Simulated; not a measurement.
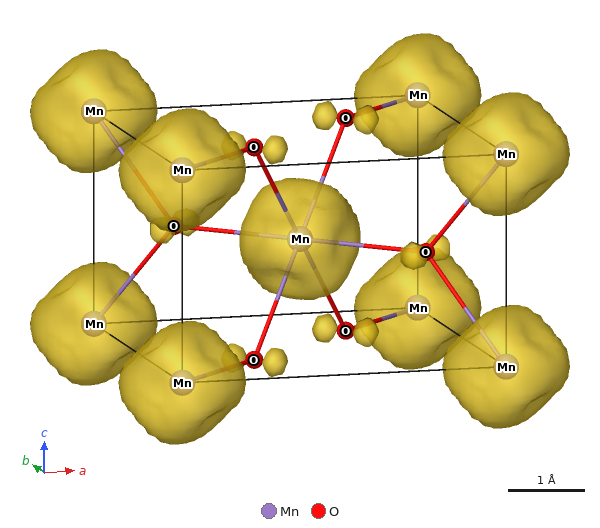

Figure 1: MnO₂. Isosurfaces of the spin density (up minus down) at +0.3 (yellow) and −0.3 e/Å³ (cyan), seen slightly off an axis. Sticks mark near contacts.

Space group P4₂/mnm; changed on purpose from its base cell (volume × 1.03, shape and atoms relaxed); computed pressure about −7 GPa in this cell; the SCF solution may not be the lowest one; the program warned that another magnetic order may lie lower; spin-polarised.

Theory: DFT PBEsol, scalar-relativistic, plane waves, PAW.

In a PAW calculation such maps are meaningful between the atoms, not at the nuclei.

Where is the spin, and how is it ordered?

Answer. The largest spin moments sit on Mn: +2.4 μB (×2) in one cell of 6 atoms, with smaller moments on other sites: O (up to +0.10 μB): parallel moments (a ferromagnetic arrangement) in this solution. The cell of the calculation (6 atoms) carries 6.0 μB of net spin moment. Only one sign reaches the isovalue.

A run of the PBEsol fixed-volume relaxation behind this (6 atoms in its input) took 83 s of wall time on 2 threads of Arm Neoverse V2, with a peak memory of 0.58 GiB. The host was shared, and the program was a development build.
